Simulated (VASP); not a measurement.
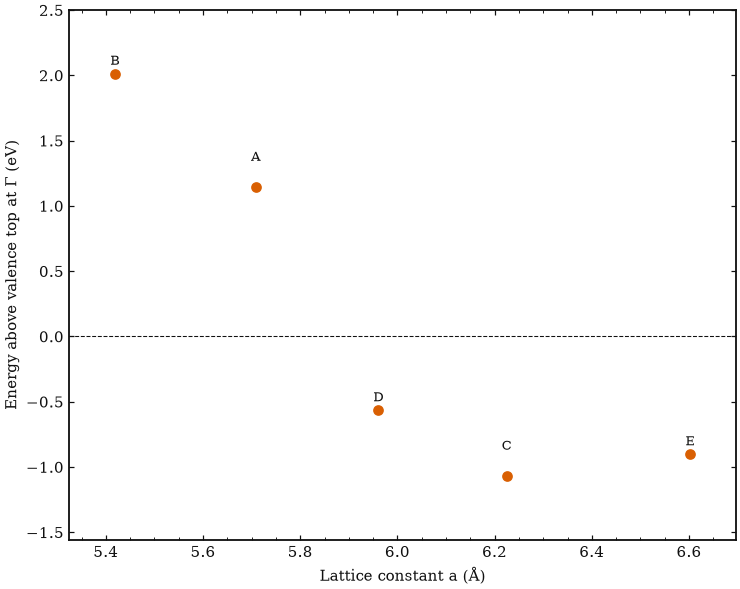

Lowest conduction level at Γ, counted from the valence-band top at Γ, for five zincblende crystals against the lattice constant, each in the cell that this method relaxed. A negative value at Γ means that the s-like level, then filled, lies under the p-like triplet: the bands are inverted and there is no gap. All by VASP with PBE+rVV10, without spin-orbit coupling, no moments; potentials: VASP PAW PBE potentials, release 64 (Zn, S); VASP PAW PBE potentials, release 64 (Se, Zn); VASP PAW PBE potentials, release 64 (Hg, S); VASP PAW PBE potentials, release 64 (Hg, Se); VASP PAW PBE potentials, release 64 (Hg, Te).

> Which letter is which compound? They are ZnS, ZnSe, HgTe, HgSe and HgS.

A is ZnSe; B is ZnS; C is HgSe; D is HgS; E is HgTe.

> Does the value at Γ follow the lattice constant?

Loosely: it tends to fall by about 2.7 eV per Å (correlation −0.90). More than one element changes from compound to compound, so size isn't the only cause. The lowest value is −1.07 eV (HgSe) and the highest 2.01 eV (ZnS).

```csv
compound,a (Å),k mesh,Γ (eV)
ZnS,5.420,9×9×9,2.01
ZnSe,5.708,8×8×8,1.15
HgS,5.961,8×8×8,−0.57
HgSe,6.225,8×8×8,−1.07
HgTe,6.602,7×7×7,−0.90
```

Spin-orbit coupling is left out, which matters for Hg, Te and Se. LDA, GGA and most meta-GGA functionals understate gaps. The usual form of HgS is cinnabar. Whether the bands of zincblende HgS are inverted is disputed; GW and measurements point to a positive gap.

Time and hardware: 5 timed runs behind this (inputs of 2 atoms) took 1.7 to 5.1 min of wall time each (median 2.7 min), on one MPI rank of Intel Xeon 6975P-C (Granite Rapids) or Intel Xeon Platinum 8488C (Sapphire Rapids). Launch command: `mpirun -np 1 vasp_std > vasp.out`. The hosts were shared with other jobs.
